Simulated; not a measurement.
**Ga$_{8}$P$_{7}$ (cell with a defect): density, localisation and related maps**

```
Ga P
1.0
     1.94055   -3.36113    6.39383
     1.94055   -3.36113   -6.39383
     3.88110    6.72226    0.00000
Ga P
8 7
Cartesian
  3.9091 -2.4481 3.1732
  3.7155 -2.1128 -3.2206
  5.7330 1.0692 3.2562
  5.7747 1.0932 -3.1079
  4.3413 -4.2158 -0.2832
  1.6561 -1.2846 0.2171
  5.6619 -0.9364 0.0187
  3.9605 2.0105 0.0187
  3.3439 -0.3101 -1.0400
  3.6438 4.3445 -0.7334
  6.1321 1.2995 -0.7573
  1.9108 -1.1375 2.5733
  3.7121 -4.5791 2.1724
  3.8130 2.2090 2.4304
  3.8195 2.1976 -3.9634
```

Computed without spin polarisation.

All numbers below come from DFT PBE, scalar-relativistic, plane waves, PAW.

Core electrons are frozen (PAW), and the valence fields are smoothed inside the atomic spheres.

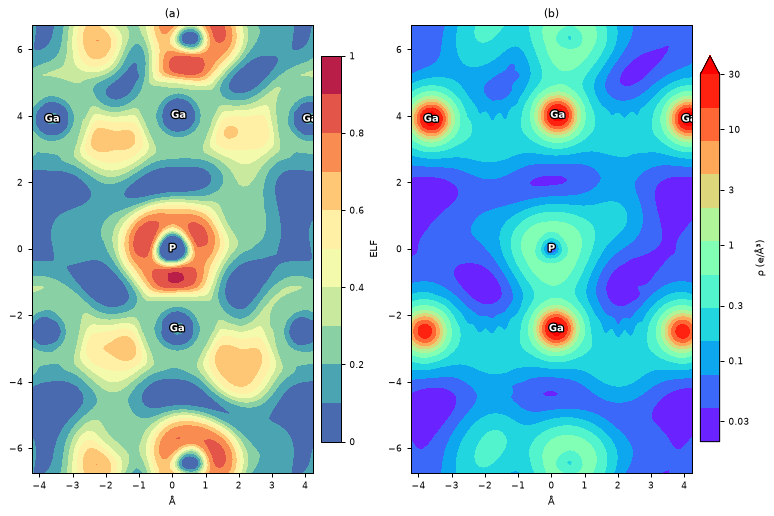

Figure 1. (a) ELF; (b) valence charge density (pseudo) on the (110) plane of the calculation cell.

Describe what can be read from this map.

Answer. The plane passes through Ga and P nuclei. Atoms just off the plane (Ga, 0.3 Å away and P, 0.3 Å away) can leave unmarked features too. Ga–P (2.41 Å): the density is about 0.51 e/Å³ at the midpoint; the ELF peaks at about 0.90 in the valence shell of P, 0.8 Å from its nucleus, and is about 0.75 at the midpoint. Between the atoms the lowest density in this plane is 0.02 e/Å³.

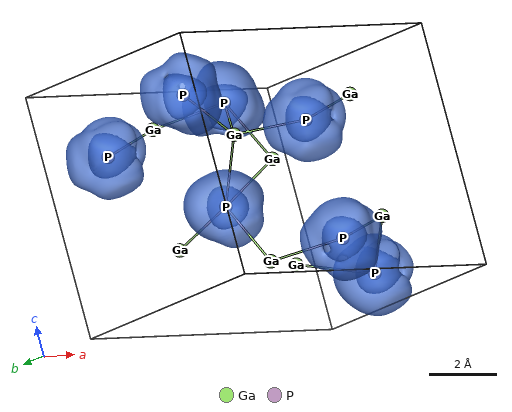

Figure 2. Isosurface of the ELF at 0.7 (blue), seen at an oblique angle. Core shells and regions of very low density are left out. Sticks mark near contacts.

Identify the bonds, lone pairs and shells in this picture.

Answer. The surface consists of seven regions on P in which the atom's valence shell and bonds are merged, counted in one cell of 15 atoms. Regions shared between cells count once. Along the contacts the grid gives the following. Ga–P (2.32 Å): the ELF peaks at about 0.90 in the valence shell of P, 0.9 Å from its nucleus, and is about 0.75 at the midpoint. Ga–P (2.36 Å): the ELF peaks at about 0.90 in the valence shell of P, 0.9 Å from its nucleus, and is about 0.75 at the midpoint.

Metal or insulator at this level of theory?

Answer. It has no gap at the Fermi level in this calculation.

Cost: the PBE relaxation behind this (15 atoms in its input) took 3.5 min on 4 threads of Arm Neoverse V2, with a peak memory of 1.2 GiB. Launch command: `dft run input.yaml --threads 4 --pin off --max-ram 9216MiB --backend cpu --events-out ev --progress --plain --runs-dir out`. The host was shared, so the time is rough. The program was a development build.
